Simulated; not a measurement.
A point defect in SnO2. A set of calculations on one system.

Supercell: a = 8.14 Å, b = 8.14 Å, c = 11.31 Å, α = 69.67°, β = 69.67°, γ = 88.05°.

Method: DFT PBE, scalar-relativistic, plane waves, PAW.

Core electrons are frozen (PAW), so the maps are meaningful between the atoms, not at the nuclei.

### 1. The defect

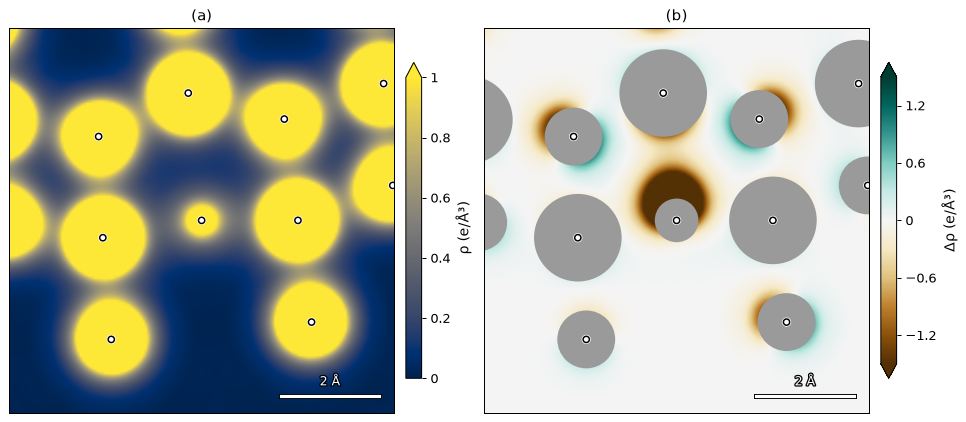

A point defect in SnO2, in a 48-site supercell (relaxed): (a) valence pseudo-density and (b) its difference from the perfect crystal, on a plane through the defect site (centre) and two of its neighbours; periodic copies of the defect may show near the edges. Circles mark nuclei; grey discs cover the cores in (b).

Host space group I4_1/amd; k mesh 2×2×1, Gaussian smearing of 0.05 eV; spin-polarised. The host cell comes from a database of computed structures, not from a measurement. Periodic copies of the defect are only 8.1 Å apart, so its states may overlap. The defect started at one place with small seeded moments; other sites and spin states weren't tried.

Q: Which defect is it: H on an oxygen site, interstitial Li or interstitial H?

A: H on an oxygen site: the site holds an atom whose density differs from that of its host twins. Counted by group (filled d shells left out), the cell holds 5 valence electrons fewer than the perfect one, and no moment. The electron count is odd, yet no moment remains: both spins share partly filled bands (by smearing, or filled at some k-points only), which isn't shown to be the ground state.

### 2. States near the Fermi level

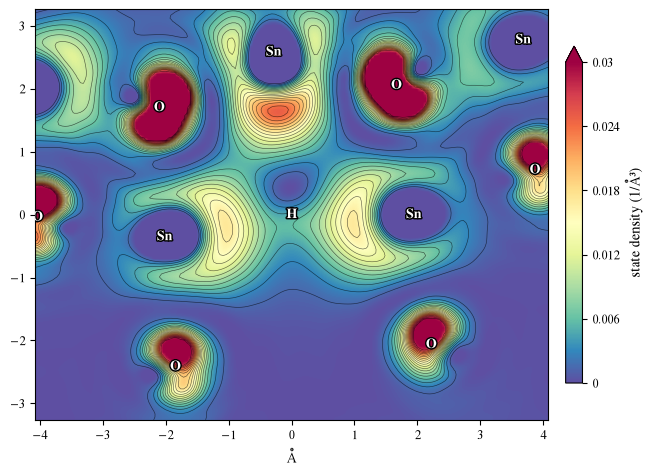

H on an oxygen site in SnO2 (48-site supercell, relaxed). Density of the Kohn–Sham states between −0.25 and +0.25 eV from the Fermi level, scaled to one electron: a map on a plane through the defect site (centre) and two of its neighbours; periodic copies of the defect may show near the edges.

Q: Describe this state.

A: The state is partly localised: about 35 % of it stands above the even share that like atoms far from the site hold, and about 10 % lies on the three atoms within 2.3 Å of the site, out of 48. The largest shares are on one Sn atom 2.6 Å from the site (under 10 %) and two O atoms 2.7 Å from the site (10 % together). Shares are sums over atomic cells sized by the Bader volumes. The cell has no gap at its Fermi level, and in so small a cell a shallow state also piles up near the site, so this doesn't show a bound level. Projected on a minimal set of atomic orbitals, a measure other than the cells, its character is Sn 5s (45 %), O 2p (30 %) and O 2s (15 %). The window holds 1.0 one-electron states a cell. The perfect supercell's gap on this k mesh is 1.7 eV (semilocal functionals narrow gaps, and a coarse mesh can miss the band edges).

### 3. Changing the charge

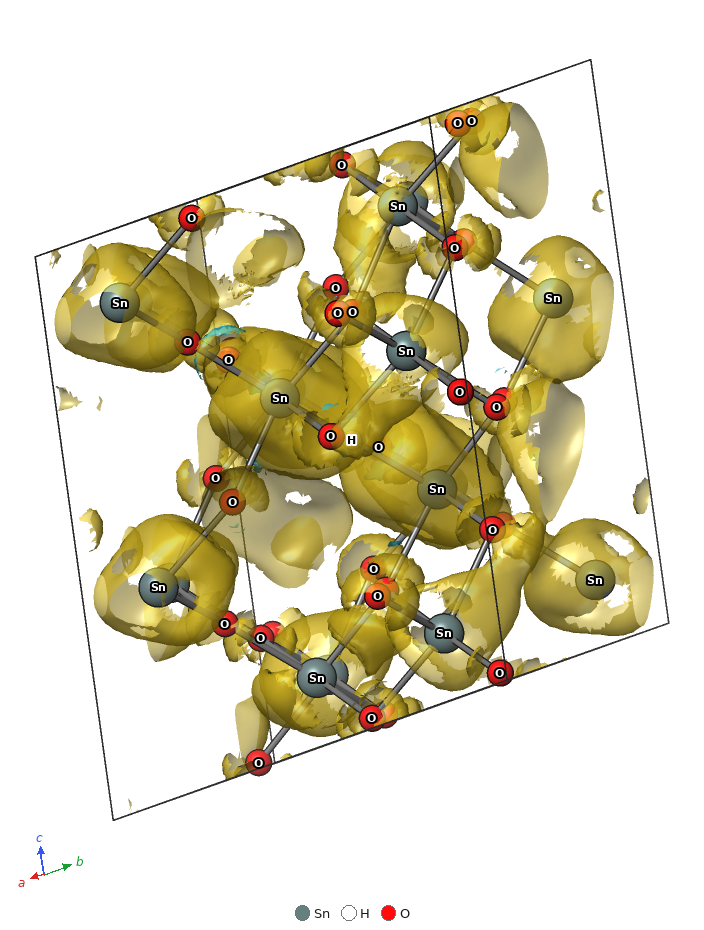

H on an oxygen site in SnO2 (48-site supercell, charge −1 at the neutral defect's positions). Change of density from the neutral defect, for each electron added, positive where density is gained: yellow surfaces at +0.003 and cyan ones at −0.003 1/Å³, in the supercell (defect at the centre) seen slightly off an axis (the regions close to the nuclei are left out). Cores are masked to 0.9 Å (Sn), 0.4 Å (H) and 0.6 Å (O).

Host space group I4_1/amd; k mesh 2×2×1, Gaussian smearing of 0.05 eV; spin-polarised; the charge is compensated by a uniform background, with no correction for the cell's size. The H atom has relaxed 0.4 Å away from where it was put; distances are from its end position. The host cell comes from a database of computed structures, not from a measurement. Periodic copies of the defect are only 8.1 Å apart, so its states may overlap. The defect started at one place with small seeded moments; other sites and spin states weren't tried.

Q: Where does the charge come from or go?

A: The map is the change of the whole density, so it holds the host's screening as well as the carrier: about 15 % of it stands above the even share that like atoms far from the site hold, and about 10 % lies on the three atoms within 2.3 Å of the site, out of 48. Shares are sums over atomic cells sized by the Bader volumes. Neither charge state keeps a moment in this calculation; in the one with an odd electron count both spins share partly filled bands, which isn't shown to be the ground state. The neutral cell has no gap at its Fermi level: its highest electrons sit in a partly filled band, so moments needn't be whole; PBE's narrow gaps, its spreading of carriers and the small cell can add to this.

Time and hardware: 5 timed runs behind this (inputs of 48 atoms) took 7.6 s to 3.5 min of wall time each (median 2.3 min), on 4 threads of Intel Xeon Platinum 8259CL (Skylake/Cascade Lake). Launch command: `dft run input.yaml --threads 4 --pin off --max-ram 10240MiB --backend cpu --events-out ev --progress --plain --runs-dir out`. The machines were shared, so the times are rough. The program was a development build.
